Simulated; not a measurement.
**W₃N₄: density, localisation and related maps**

Input file:

```
crystal:
  lattice:
    - [4.1808356068, 0.0, 0.0]
    - [0.0, 4.1808356068, 0.0]
    - [0.0, 0.0, 4.1808356068]
  atoms:
    - { symbol: W, position: [0.5, 0.5, 0.0] }
    - { symbol: W, position: [0.0, 0.5, 0.5] }
    - { symbol: W, position: [0.5, 0.0, 0.5] }
    - { symbol: "N", position: [0.5, 0.5, 0.5] }
    - { symbol: "N", position: [0.5, 0.0, 0.0] }
    - { symbol: "N", position: [0.0, 0.5, 0.0] }
    - { symbol: "N", position: [0.0, 0.0, 0.5] }
basis:
  ecutwfc: 420
kpoints:
  mp_grid: { grid: [8, 8, 8] }
hamiltonian:
  xc: pbesol
scf:
  occupations: { method: gaussian, width: 0.1 }
output:
  forces: true
  stress: true
  eigenvalues: true
  write_density: true
  write_potential: true
  elf: true
  volumetric_format: npy
relax:
  adjacent_minimum: "off"
  f_tol: 0.005
  max_steps: 80
  cell: { stress_tol: 0.05 }
```

Launched as:

```sh
dft run input.yaml --threads 2 --pin off --max-ram 5120MiB --backend cpu --events-out ev --progress --plain --runs-dir out
```

Below, planes, directions and counts refer to the conventional cell (a = 4.18 Å, b = 4.18 Å, c = 4.18 Å, α = 90.00°, β = 90.00°, γ = 90.00°).

Space group Pm-3m.

Computed with DFT PBEsol, scalar-relativistic, plane waves, PAW.

In a PAW calculation such maps are meaningful between the atoms, not at the nuclei.

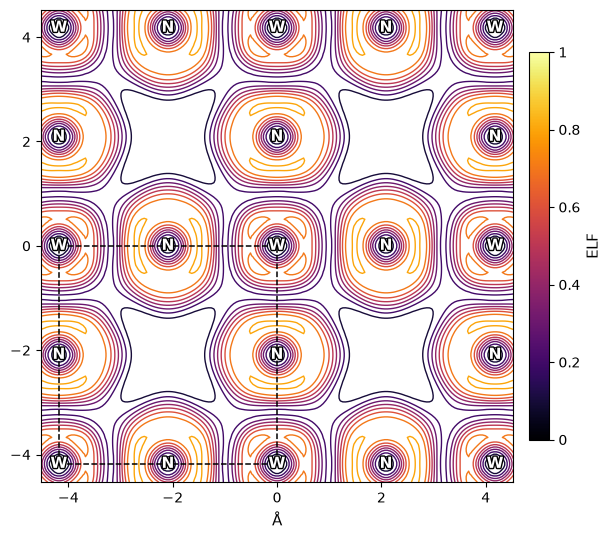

Figure 1. ELF on the (100) plane of the conventional cell.

Question: What do the fields say about this system?

Answer:
- The section cuts through W and N sites.
- W–N (2.09 Å): the ELF peaks at about 0.80 in the valence shell of N, 0.6 Å from its nucleus, and is about 0.20 at the midpoint.
- The features right at W lie inside the PAW spheres, where the map follows smoothed inner orbitals and isn't to be read closely.

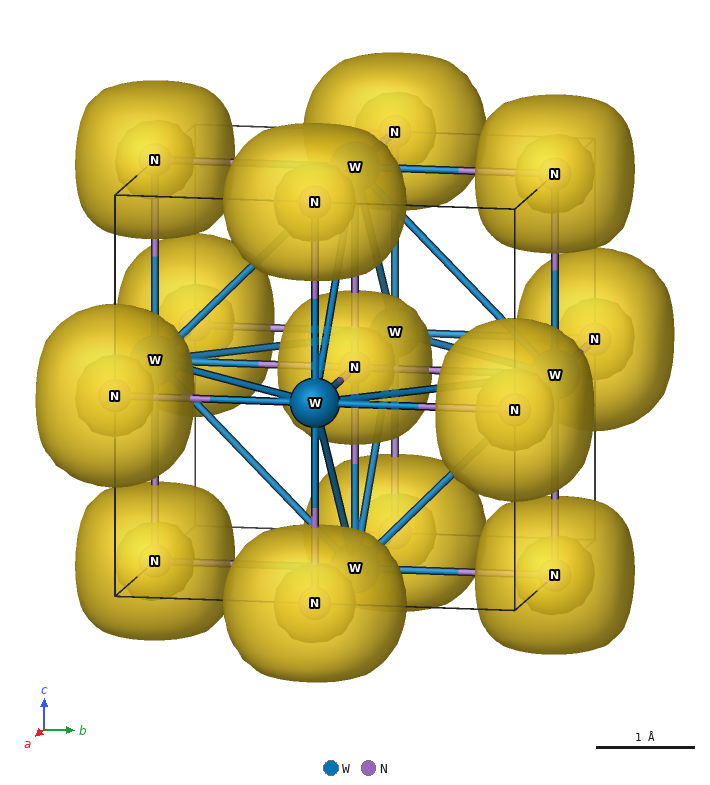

Figure 2. Isosurface of the ELF at 0.65 (yellow), seen slightly off an axis. Core shells and regions of very low density are left out. Sticks mark near contacts.

Question: Where are the electrons localised?

Answer: The ELF exceeds this value in four regions wrapped around N (the valence shell of each), counted in one cell of 7 atoms. Regions shared between cells count once. Along the contacts the grid gives the following. W–W (2.96 Å): the ELF is about 0.25 at the midpoint: no localised pair shows between them.

Question: Does the calculation give a band gap?

Answer: It has no gap at the Fermi level in this calculation; for some compounds with open d or f shells that is a failure of the functional, or of the magnetic order tried, and not a property.

A run of the PBEsol cell relaxation behind this (7 atoms in its input) took 14 s (wall time) on 2 threads of Arm Neoverse V1, with a peak memory of 0.39 GiB. The host was shared, and the program was a development build.
